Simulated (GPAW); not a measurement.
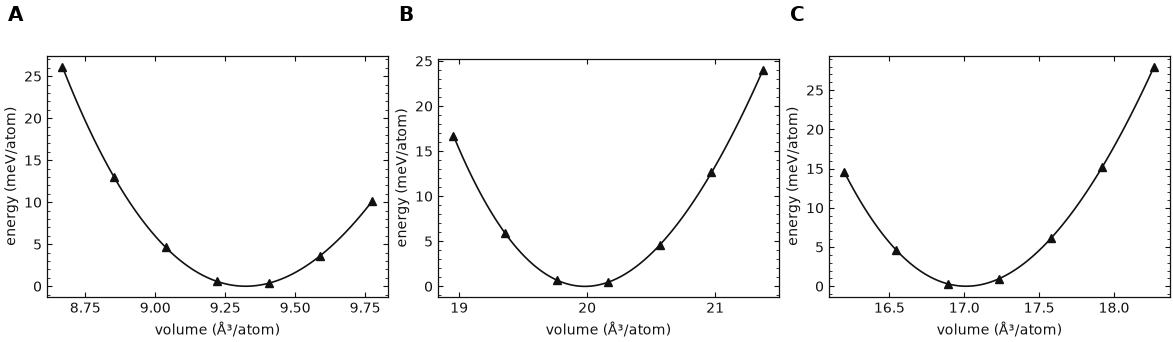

Each panel shows the energy against volume for one of these solids: MgO, Fm-3m (No. 225); ScS, Fm-3m (No. 225); Si, Fd-3m (No. 227).

How it was computed, with GPAW 26.7.0: PAW DFT in plane waves, on a grid or in atomic orbitals, no spin polarisation; energies at scaled volumes of the given cell, shape and fractions fixed, counted from the fit's minimum, third-order Birch-Murnaghan fit. Level: PBE with D3(BJ).

Match the panels to the solids.

Answer. A is MgO (energy from 0.36 meV/atom to 26.13 meV/atom, V0 9.323 Å³/atom, B0 160 GPa); B is Si (energy from 0.45 meV/atom to 24.02 meV/atom, V0 19.98 Å³/atom, B0 91.1 GPa); C is ScS (energy from 0.31 meV/atom to 27.99 meV/atom, V0 17.01 Å³/atom, B0 110 GPa).

Cost: 3 timed runs behind this (PBE+D3(BJ) equation of state; inputs of 2 atoms) needed 44 to 65 s of wall time each, on one thread of Arm Neoverse V1 or Intel Xeon 6975P-C (Granite Rapids). The hosts were shared with other jobs, which can slow a run.
